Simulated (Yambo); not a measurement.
System: rocksalt LiF, space group Fm-3m, 2 atoms in the primitive cell; cubic a = 4.028 Å. Starting point: PBEsol, PseudoDojo 0.4.1 SR PBEsol standard, no spin polarisation, no spin-orbit coupling, 6×6×6 k mesh, 1143 eV cutoff, fixed occupations (Yambo 5.3.0). Many-body step: G0W0 with frequency dependence of W plasmon pole, bands in the response 155, bands in the self-energy 155, cutoff of the response matrix 12 Ry and cutoff of exchange and Vxc 84 Ry.

In PBEsol the smallest gap over these k points is 8.94 eV, with direct gaps of 8.94 eV at Γ.

What does G0W0 give?

Answer. Over the k points that were corrected, the smallest gap goes from 8.94 eV in PBEsol (direct at Γ) to 13.40 eV in G0W0 (direct at Γ), a change of +4.46 eV (+50 %). The quasiparticle weight (renormalisation factor) lies between 0.83 and 0.89 for the top filled and first empty levels.

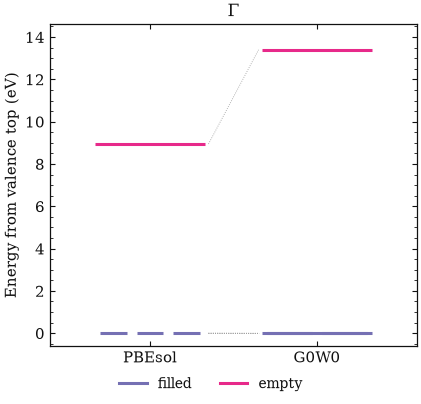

Levels at Γ in PBEsol and in G0W0, each set counted from its own valence top. Only the states that were corrected are drawn, so degenerate partners can be missing.

```
k point  PBEsol direct gap (eV)  G0W0 direct gap (eV)
      Γ                    8.94                 13.40
```

The k mesh is coarse (spacing up to 0.45 Å⁻¹), so the values aren't converged. Bands, cutoffs and mesh are finite, so these values aren't at the basis limit.

Time and hardware: the Yambo run behind this (2 atoms in its input) needed 4.1 min on one thread of Intel Xeon 6975P-C (Granite Rapids). The host was shared with other jobs, which can slow a run. The ground-state run before it isn't counted.
